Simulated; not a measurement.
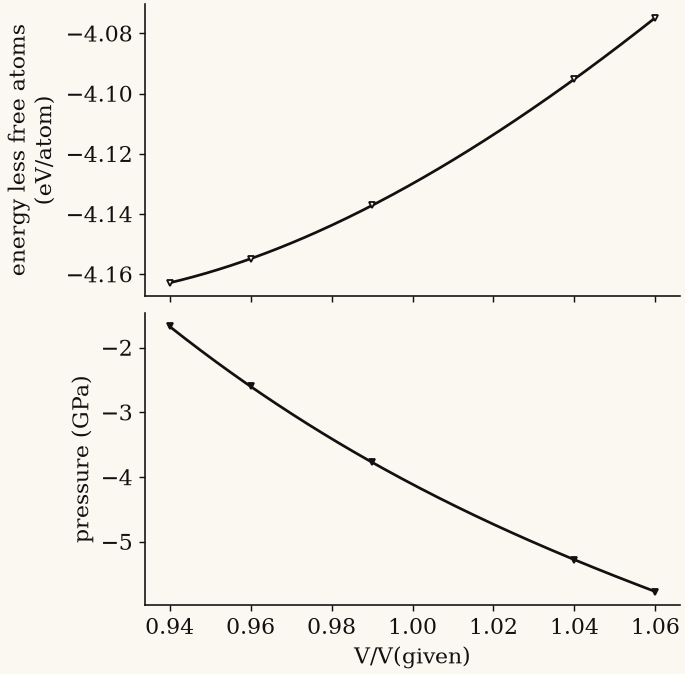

The plot gives the computed energy less free atoms and pressure against V/V(given) for Sn, space group I4/mmm (No. 139).

Cell as given: a = 3.683 Å, b = 3.683 Å, c = 3.683 Å, α = 128.82°, β = 128.82°, γ = 75.31°; 1 atom.

Method: periodic Kohn-Sham DFT of a crystal at fixed atoms, scaled to the stated factor times the given cell; pressure positive in compression, energy less spherical unpolarised free atoms. Level: PBEsol.

- method: all-electron LAPW
- relativity: scalar
- k mesh: 18×18×18
- occupations: Fermi–Dirac
- smearing width: 0.03 eV
- basis error target: 1 (meV/atom)
- nucleus: Gaussian

V(given) is 29.51 Å³/atom.

Give the values behind the plot as a table.

```
V/V(given)  energy less free atoms (eV/atom)  pressure (GPa)
      0.94                           -4.1629          -1.675
      0.96                           -4.1549          -2.601
      0.99                           -4.1372          -3.773
      1.04                           -4.0952          -5.278
      1.06                           -4.0748          -5.771
```

Limits of the calculation: the volumes run don't bracket the minimum of the energy, so any equilibrium value is extrapolated; the atomic fractions, and in a volume scan the shape, are frozen while scaling, which makes layered, chain and framework solids too stiff.

Time and hardware: 5 timed runs behind this took 36 to 38 s of wall time each (median 37 s), on one thread of Arm Neoverse V1. Launch command: `dft run input.yaml --threads 1 --pin off --max-ram 3072MiB --backend cpu --events-out ev --progress --plain --runs-dir out`. The hosts were shared with other jobs. The program was a development build.
